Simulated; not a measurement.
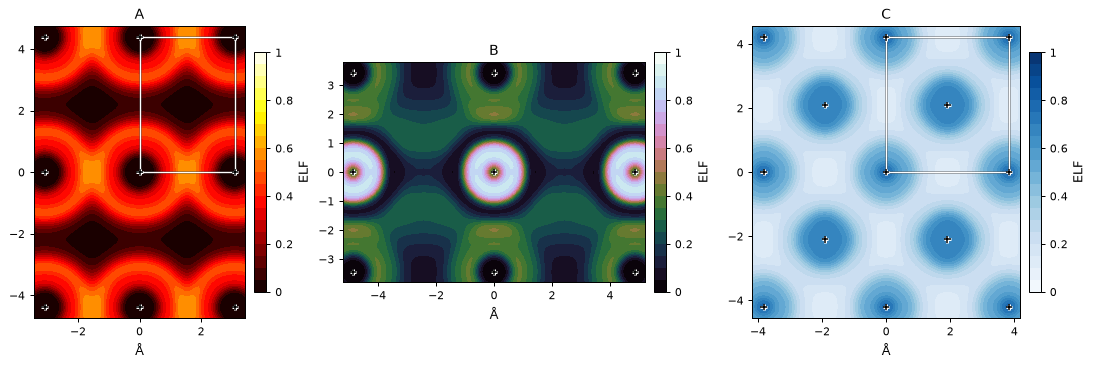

The ELF of 3 systems, each on a plane through atoms (crosses mark nuclei in the plane).

These are results of DFT r2SCAN, scalar-relativistic, plane waves, PAW, not measurements.

System 1: HgPt, the (11̄0) plane of the conventional cell. Space group P4/mmm; computed pressure about 8 GPa in this cell.

```
CELL_PARAMETERS angstrom
2.97100 0.00000 0.00000
0.00000 2.97100 0.00000
0.00000 0.00000 3.82500
ATOMIC_POSITIONS crystal
Hg 0.00000 0.00000 0.00000
Pt 0.50000 0.50000 0.50000
```

System 2: Sb, the (011) plane of the conventional cell. Space group P4/mmm; changed on purpose from its base cell (strain along c alone, the other axes held, atoms relaxed: +1.0 %); computed without spin polarisation.

System 3: YPb3, the (110) plane of the conventional cell. Space group Pm-3m; computed without spin polarisation.

```cif
data_structure
_symmetry_space_group_name_H-M 'P 1'
_symmetry_Int_Tables_number 1
_cell_length_a 4.8611
_cell_length_b 4.8611
_cell_length_c 4.8611
_cell_angle_alpha 90.000
_cell_angle_beta 90.000
_cell_angle_gamma 90.000
_cell_volume 114.87
loop_
_atom_site_label
_atom_site_type_symbol
_atom_site_fract_x
_atom_site_fract_y
_atom_site_fract_z
_atom_site_occupancy
Y1 Y 0.00000 0.00000 0.00000 1
Pb1 Pb 0.00000 0.50000 0.50000 1
Pb2 Pb 0.50000 0.00000 0.50000 1
Pb3 Pb 0.50000 0.50000 0.00000 1
```

### Match each panel to its system.

Panel A is system 2, Sb: the plane holds Sb. Sb–Sb (3.09 Å): the ELF reaches about 0.60 near the midpoint. Panel B is system 3, YPb3: the plane holds Y and Pb. Y–Pb (3.44 Å): the ELF is about 0.30 at the midpoint and 0.10 at its lowest between the atoms (no shared electron pair shows on this line). Panel C is system 1, HgPt: the plane holds Hg and Pt. Hg–Pt (2.84 Å): the ELF is about 0.20 at the midpoint; no localised pair shows between them.

Wall-clock times: r2SCAN single point (2 runs), 23 to 28 s each; r2SCAN cell relaxation (4 atoms), 2.3 min. They ran on one thread of Arm Neoverse V1. Launch command: `dft run input.yaml --threads 1 --pin off --max-ram 2560MiB --backend cpu --events-out ev --progress --plain --runs-dir out`. The times give a sense of scale, and aren't a controlled comparison. The hosts were shared, so the times are rough. The program was a development build.
